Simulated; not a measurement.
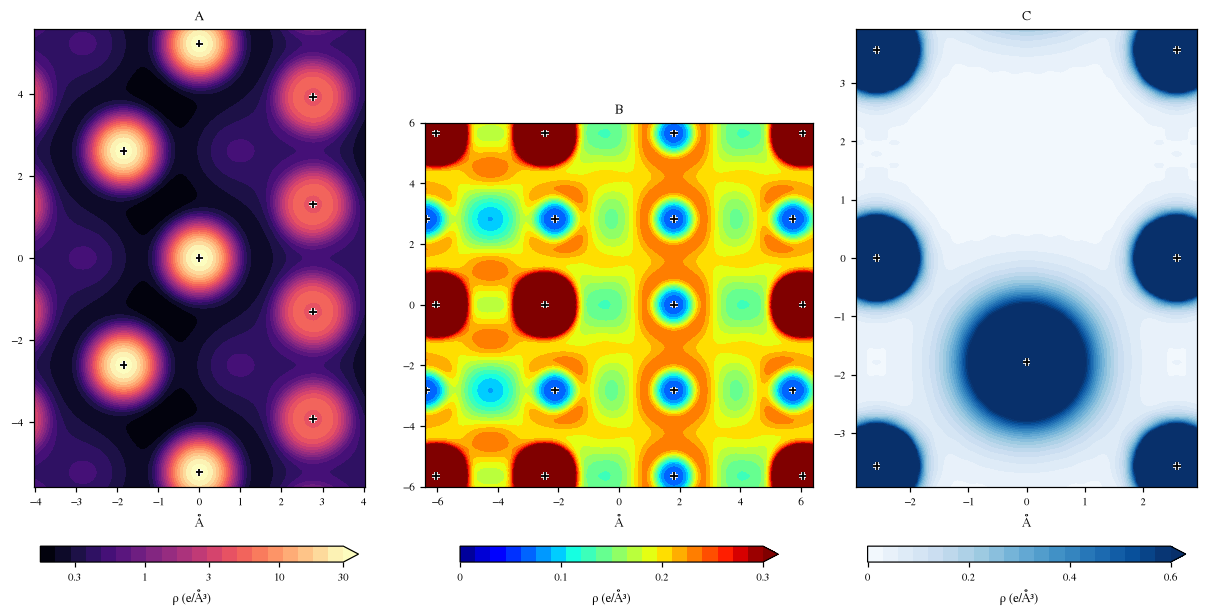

The valence charge density (pseudo) of 3 systems, each on a plane through atoms (crosses mark nuclei in the plane).

Method: DFT PBEsol, scalar-relativistic, plane waves, PAW.

System 1: Na₂Te, the (010) plane of the conventional cell. Space group I4/mmm; changed on purpose from its base cell (uniaxial strain along c, a, b and atoms relaxed: -1.5 %).

```cif
data_structure
_symmetry_space_group_name_H-M 'P 1'
_symmetry_Int_Tables_number 1
_cell_length_a 5.1447
_cell_length_b 5.1447
_cell_length_c 7.1368
_cell_angle_alpha 90.000
_cell_angle_beta 90.000
_cell_angle_gamma 90.000
_cell_volume 188.90
loop_
_atom_site_label
_atom_site_type_symbol
_atom_site_fract_x
_atom_site_fract_y
_atom_site_fract_z
_atom_site_occupancy
Na1 Na 0.00000 0.50000 0.75000 1
Na2 Na 0.50000 0.00000 0.75000 1
Na3 Na 0.50000 0.00000 0.25000 1
Na4 Na 0.00000 0.50000 0.25000 1
Te1 Te 0.00000 0.00000 0.00000 1
Te2 Te 0.50000 0.50000 0.50000 1
```

System 2: TiAl₂, the (101) plane of the conventional cell. Space group Cmmm; not relaxed (largest force 0.9 eV/Å); computed pressure about −3 GPa in this cell; computed without spin polarisation.

```cif
data_structure
_symmetry_space_group_name_H-M 'P 1'
_symmetry_Int_Tables_number 1
_cell_length_a 3.9591
_cell_length_b 12.0944
_cell_length_c 4.0315
_cell_angle_alpha 90.000
_cell_angle_beta 90.000
_cell_angle_gamma 90.000
_cell_volume 193.04
loop_
_atom_site_label
_atom_site_type_symbol
_atom_site_fract_x
_atom_site_fract_y
_atom_site_fract_z
_atom_site_occupancy
Ti1 Ti 0.00000 0.35100 0.00000 1
Ti2 Ti 0.50000 0.85100 0.00000 1
Ti3 Ti 0.00000 0.64900 0.00000 1
Ti4 Ti 0.50000 0.14900 0.00000 1
Al1 Al 0.00000 0.00000 0.00000 1
Al2 Al 0.50000 0.50000 0.00000 1
Al3 Al 0.00000 0.17600 0.50000 1
Al4 Al 0.50000 0.67600 0.50000 1
Al5 Al 0.00000 0.82400 0.50000 1
Al6 Al 0.50000 0.32400 0.50000 1
Al7 Al 0.00000 0.50000 0.50000 1
Al8 Al 0.50000 0.00000 0.50000 1
```

System 3: HfW₂, the (101) plane of the conventional cell. Space group Fd-3m; changed on purpose from its base cell (volume × 0.94); computed pressure about 16 GPa in this cell.

```yaml
crystal:
  lattice:
    - [7.38774, 0.00000, 0.00000]
    - [0.00000, 7.38774, 0.00000]
    - [0.00000, 0.00000, 7.38774]
  atoms:
    - { symbol: Hf, position: [0.00000, 0.00000, 0.00000] }
    - { symbol: Hf, position: [0.50000, 0.50000, 0.00000] }
    - { symbol: Hf, position: [0.50000, 0.00000, 0.50000] }
    - { symbol: Hf, position: [0.00000, 0.50000, 0.50000] }
    - { symbol: Hf, position: [0.25000, 0.25000, 0.25000] }
    - { symbol: Hf, position: [0.75000, 0.75000, 0.25000] }
    - { symbol: Hf, position: [0.75000, 0.25000, 0.75000] }
    - { symbol: Hf, position: [0.25000, 0.75000, 0.75000] }
    - { symbol: W, position: [0.62500, 0.12500, 0.12500] }
    - { symbol: W, position: [0.12500, 0.62500, 0.12500] }
    - { symbol: W, position: [0.12500, 0.12500, 0.62500] }
    - { symbol: W, position: [0.62500, 0.62500, 0.62500] }
    - { symbol: W, position: [0.62500, 0.37500, 0.37500] }
    - { symbol: W, position: [0.12500, 0.87500, 0.37500] }
    - { symbol: W, position: [0.12500, 0.37500, 0.87500] }
    - { symbol: W, position: [0.62500, 0.87500, 0.87500] }
    - { symbol: W, position: [0.87500, 0.37500, 0.12500] }
    - { symbol: W, position: [0.37500, 0.87500, 0.12500] }
    - { symbol: W, position: [0.37500, 0.37500, 0.62500] }
    - { symbol: W, position: [0.87500, 0.87500, 0.62500] }
    - { symbol: W, position: [0.87500, 0.12500, 0.37500] }
    - { symbol: W, position: [0.37500, 0.62500, 0.37500] }
    - { symbol: W, position: [0.37500, 0.12500, 0.87500] }
    - { symbol: W, position: [0.87500, 0.62500, 0.87500] }
```

**Which map belongs to which system?**

Panel A is system 3, HfW₂: the plane holds Hf and W. W–W (2.61 Å): ρ at the midpoint is about 0.5 e/Å³. Panel B is system 2, TiAl₂: the plane holds Ti and Al. Al–Al (2.83 Å): ρ at the midpoint is about 0.23 e/Å³. Panel C is system 1, Na₂Te: the plane holds Na and Te. Na–Te (3.13 Å): ρ is about 0.16 e/Å³ halfway, with its minimum of 0.08 e/Å³ about 1.2 Å from Na.

Wall times with 6 atoms in the input: PBEsol single point (2 runs), 6.9 to 20 s each; PBEsol cell relaxation, 43 s. They ran on one thread of various Arm Neoverse and Intel Xeon processors. Launch command: `dft run input.yaml --threads 1 --pin off --max-ram 2560MiB --backend cpu --events-out ev --progress --plain --runs-dir out`. This isn't a like-for-like benchmark. The hosts were shared, and the program was a development build.
